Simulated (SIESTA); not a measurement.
**Energy of AgBr along an even scaling of the cell**

System: AgBr (2 atoms in the cell).
Method: Kohn-Sham DFT of a periodic cell, PBE, PseudoDojo 0.4 standard, converted to PSML, no spin polarisation (SIESTA 5.4.2).

The 7 runs differ only in the geometry, by an even scaling of the cell at fixed fractional positions. The structure derives from an entry of the Crystallography Open Database.

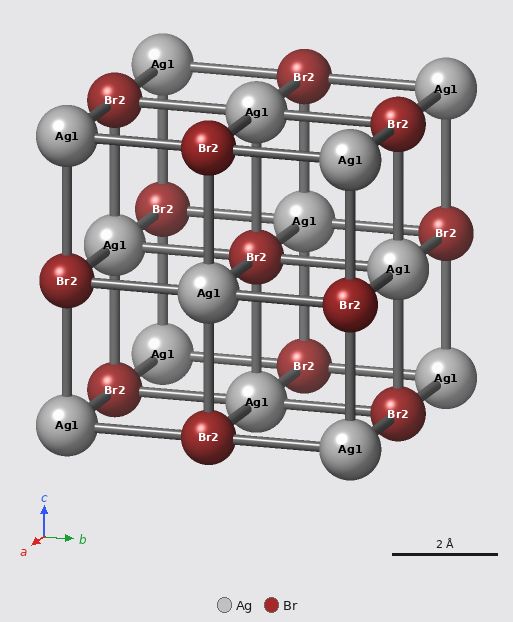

Figure 1. The structure of run 4 (ball-and-stick view of the cell 4 times as large as that of the calculation, set on its symmetry axes, seen slightly off an axis; atoms are numbered from 1 in the order of the input).

**Input of run 4**
```
SystemName                      AgBr
SystemLabel                     AgBr
NumberOfSpecies                 2
NumberOfAtoms                   2
%block ChemicalSpeciesLabel
  1  47 Ag
  2  35 Br
%endblock ChemicalSpeciesLabel

LatticeConstant                 1.0 Ang
%block LatticeVectors
     0.0000000000     2.8701500000     2.8701500000
     2.8701500000     0.0000000000     2.8701500000
     2.8701500000     2.8701500000     0.0000000000
%endblock LatticeVectors
AtomicCoordinatesFormat         Fractional
%block AtomicCoordinatesAndAtomicSpecies
     0.0000000000     0.0000000000     0.0000000000  1  Ag
     0.5000000000     0.5000000000     0.5000000000  2  Br
%endblock AtomicCoordinatesAndAtomicSpecies

%block kgrid.MonkhorstPack
    8   0   0  0.0
    0   8   0  0.0
    0   0   8  0.0
%endblock kgrid.MonkhorstPack
XC.Functional                   GGA
XC.Authors                      PBE
PAO.BasisSize                   TZP
PAO.EnergyShift                 0.01 Ry
Mesh.Cutoff                     800 Ry
OccupationFunction              FD
ElectronicTemperature           0.05 eV
MaxSCFIterations                120
SCF.MustConverge                false
SCF.Mixer.Method                Pulay
SCF.Mixer.Weight                0.25
SCF.Mixer.History               8
SCF.DM.Tolerance                5.0e-05
SCF.H.Tolerance                 1.0e-03 eV
WriteForces                     true
Charge.Mulliken                 end
```

Command:
```bash
siesta < AgBr.fdf > AgBr.out 2>&1
```

Run 5 differs from it as follows:
```diff
-     0.0000000000     2.8701500000     2.8701500000
-     2.8701500000     0.0000000000     2.8701500000
-     2.8701500000     2.8701500000     0.0000000000
+     0.0000000000     2.8891581698     2.8891581698
+     2.8891581698     0.0000000000     2.8891581698
+     2.8891581698     2.8891581698     0.0000000000
```

**Results, with one run withheld**

```csv
run,volume per atom (Å³),"free energy per atom, from the lowest run given (meV)",pressure (GPa),gap on the mesh (eV)
1,22.225,9.26,2.89,0.82
2,22.698,2.80,1.54,0.80
3,23.171,0.00,0.37,0.79
4,23.644,0.51,−0.72,0.77
5,24.116,?,?,?
6,24.589,9.89,−2.41,0.76
7,25.062,18.18,−3.15,0.76
```

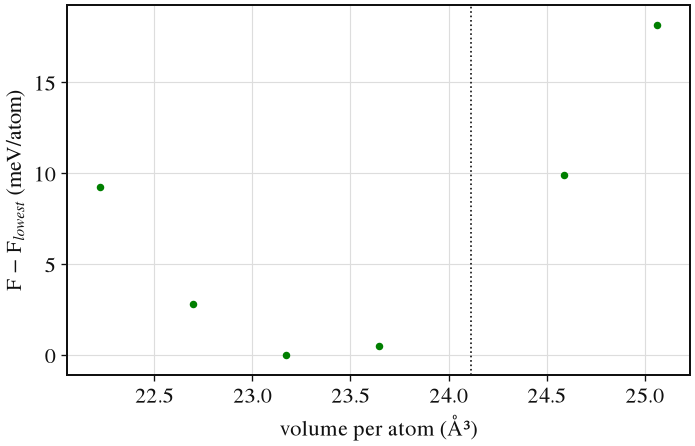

Figure 2. Free energy per atom of the runs given; the dotted line marks run 5.

Estimate the energy of run 5 from the others.

A cubic polynomial in V^(−2/3) (the Birch–Murnaghan form), fitted to the 6 runs given, misses them by at most 0.01 meV per atom. With x = V^(−2/3) − 0.12178 Å⁻², it reads F = 0.10833 − 797.42 x + 5.6985e+05 x² + 1.9166e+06 x³ (meV per atom). At run 5 it gives 3.90 meV per atom, and the run itself gives 3.97. The slope of the fit gives a pressure −dF/dV of −1.61 GPa there, and the run prints −1.59 GPa. The fit has its minimum at 23.330 Å³ per atom, where V d²F/dV² gives 52.5 GPa: the bulk modulus at this level, since symmetry fixes the shape and the positions. The gap on the mesh goes, without turning, from 0.82 eV in run 1 to 0.76 eV in run 7; run 5 has 0.77 eV. These are gaps of this functional on this mesh, which can miss the band edges; they aren't the measured gap.

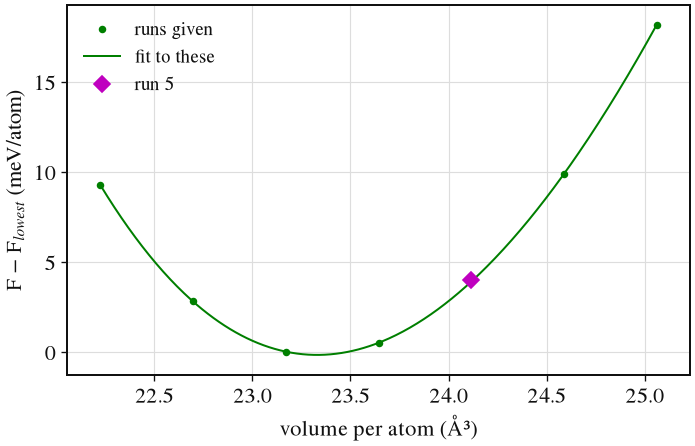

Figure 3. The fit and the withheld run.

**Some lines of the output (run 5)**
```
[...]
outcell: Cell volume (Ang**3)        :     48.2330
stepf: Fermi-Dirac step function
siesta: Etot    =     -4641.607983
siesta: FreeEng =     -4641.612834
        iscf     Eharris(eV)        E_KS(eV)     FreeEng(eV)     dDmax    Ef(eV) dHmax(eV)
siesta: E_KS(eV) =            -4645.3611
siesta: E_KS - E_eggbox =     -4645.3611
siesta: Etot    =     -4645.361097
siesta: FreeEng =     -4645.361104
siesta:         Fermi =      -3.446483
siesta: Cell volume =         48.232964 Ang**3
    Orbital volume contribution        =           1.354721 eV
```

Notes: Points of doubt noted for this run: short basis over semicore shells. With a small basis of atomic orbitals these values can differ much from converged plane-wave results.

Run times: 7 timed runs behind this (PBE single point; inputs of 2 atoms) took 20 to 22 s of wall time each (median 22 s), on one thread of Arm Neoverse V1. Launch command of the longest: `siesta AgBr.fdf > AgBr.out 2>&1`. The hosts were shared, so the times are rough.
